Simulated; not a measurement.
Scan of the smearing width.
SnPt3 (Pm-3m, 4 atoms in the cell); DFT PBE, scalar-relativistic, plane waves, PAW; cutoff 420 eV, 5×5×5 k-mesh, Gaussian smearing.
ΔE is the free energy less its value at the smallest setting, 0.01 eV.
Dashed lines or grey bands mark the tolerance: 1 meV/atom and 0.1 GPa.
Values: 0.4 eV, 0.2 eV, 0.1 eV, 0.05 eV and 0.01 eV.

Question: How do the results converge (to 1 meV/atom and 0.1 GPa)?

Answer: The free energy is within 1 meV/atom of the smallest setting's value from 0.05 eV down. It is off by −12 meV/atom at 0.4 eV, −3.5 meV/atom at 0.2 eV and −1.2 meV/atom at 0.1 eV. The pressure is within 0.1 GPa of the smallest setting's value from 0.2 eV down. It is 10.04 GPa at 0.4 eV and 9.81 GPa at 0.01 eV. The free energy falls with the width because it holds the −TS term of the fractional occupations.

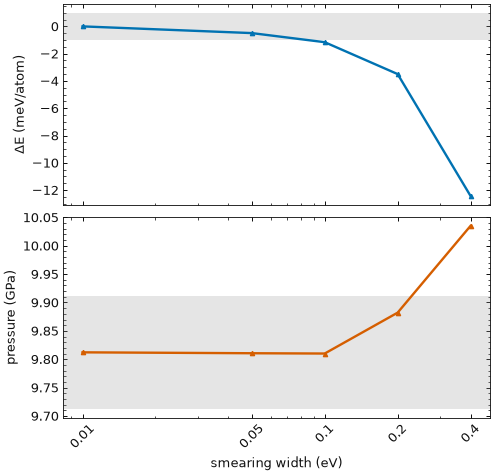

Cost: 5 timed runs behind this (PBE single point; inputs of 4 atoms) needed 0.72 to 0.73 s of wall time each (median 0.73 s), on 2 threads (processor not recorded). The program was a development build.
